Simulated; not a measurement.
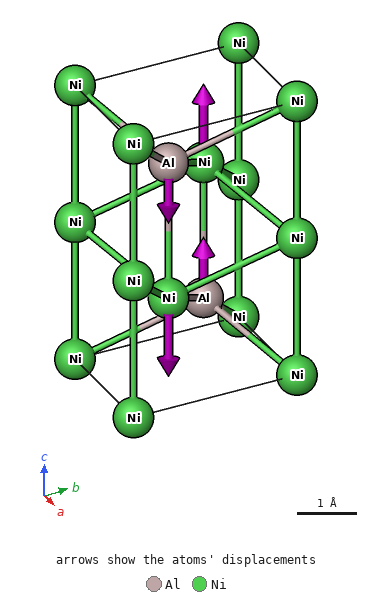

The lowest optical mode of solid AlNi₂, space group P-3m1 (No. 164), at the zone centre. The purple arrows give the relative displacements of the atoms. The picture is a ball-and-stick view of the cell of the calculation, seen slightly off an axis.

Computed with DFT LDA, scalar-relativistic, plane waves, PAW. (plane-wave cutoff 420 eV; k-point mesh 12 × 12 × 8; occupations fermi dirac; smearing width 0.15 eV; no spin polarisation)

The frequencies depend somewhat on the k-mesh and the smearing.

Question: Is this crystal at a minimum with respect to the drawn distortion?

Answer: Yes: this softest mode has a real frequency, and so have all others here. That speaks for this wave vector alone: the rest of the zone isn't judged here. This is the A₁g mode at 131 cm⁻¹, the lowest optical level, Raman-active by symmetry. The Ni (1b) and Ni (1a) atoms stay at rest; all motion is along c; atoms of one kind move against one another, with no net shift of any sublattice; the kinetic energy is shared as Ni 81 %, Al 19 %.

Limits of the set-up: an element that often carries a moment was run without spin polarisation.

Timing: the LDA phonon run behind this took 9 min of wall time on 2 threads of Arm Neoverse V2, with a peak memory of 3.1 GiB. Command: `dft run input.yaml --threads 2 --pin off --max-ram 6144MiB --backend cpu --events-out ev --progress --plain --runs-dir out`. The host was shared, so the time is rough. The program was a development build.
